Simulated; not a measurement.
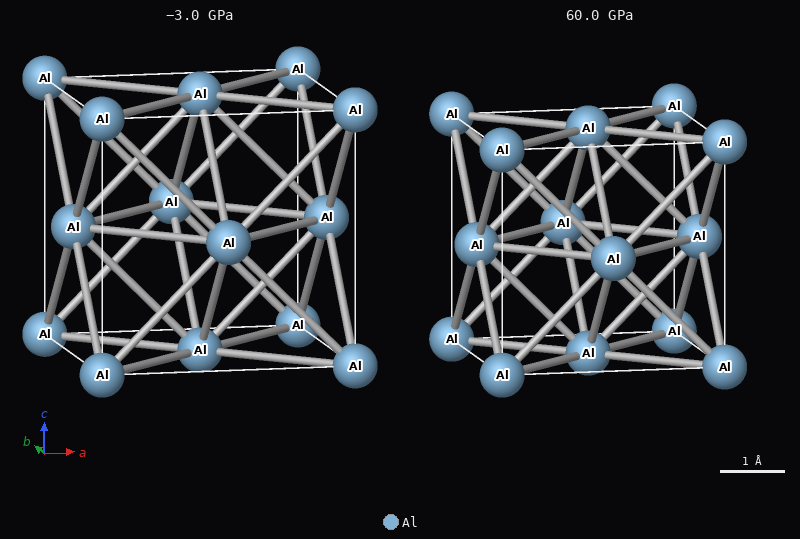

A crystal of Al (set up in Fm-3m), relaxed (cell and atoms) at several target pressures. The picture shows the first and the last member. The picture is a ball-and-stick view of the conventional cell (4 times the calculation's cell), seen slightly off an axis. Lengths and directions refer to the drawn axes.

Computed with an electronic-structure code: DFT PBEsol, scalar-relativistic, plane waves, PAW. Set-up: plane-wave cutoff 420 eV; k-point mesh 18 × 18 × 18 at −3.0 to 15.0, 20 × 20 × 20 at 30.0 and 60.0 GPa; occupations gaussian; smearing width 0.1 eV; no spin polarisation; cell and atoms relaxed; force threshold 0.008 eV/Å.

```tsv
pressure (GPa)	volume (Å³/atom)	a (Å)
−3.0	16.861	4.070
0.0	16.185	4.015
3.0	15.625	3.968
8.0	?	?
15.0	14.129	3.838
30.0	12.940	3.727
60.0	11.461	3.579
```

> Fill in the missing row.

Murnaghan's form V = V₀(1 + B′P/B₀)^(−1/B′), with V₀ = 16.185 Å³ from the row at zero pressure, fits the other rows with B₀ = 82.8 GPa and B′ = 3.91 (largest miss 0.031 Å³). At 8.0 GPa it gives 16.185 × (1 + 3.91 × 8.0/82.8)^(−1/3.91) = 14.911 Å³ per atom. The calculation gives 14.911 Å³/atom (a = 3.907 Å). The estimate is right to the digits shown. From the first member to the last: Al–Al 2.878 → 2.531 Å.

The whole series:

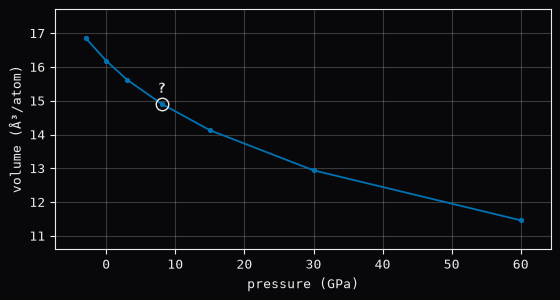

Timing: 7 of the runs behind this took 4 to 5.5 s of wall time each (median 4.7 s), on one thread of AMD EPYC 7R43 (Zen 3) or Intel Xeon Platinum 8488C (Sapphire Rapids). For example: PBEsol cell relaxation, 4.7 s. Launch command: `dft run input.yaml --threads 1 --pin off --max-ram 2560MiB --backend cpu --events-out ev --progress --plain --runs-dir out`. The hosts were shared, so the times are rough. The program was a development build.
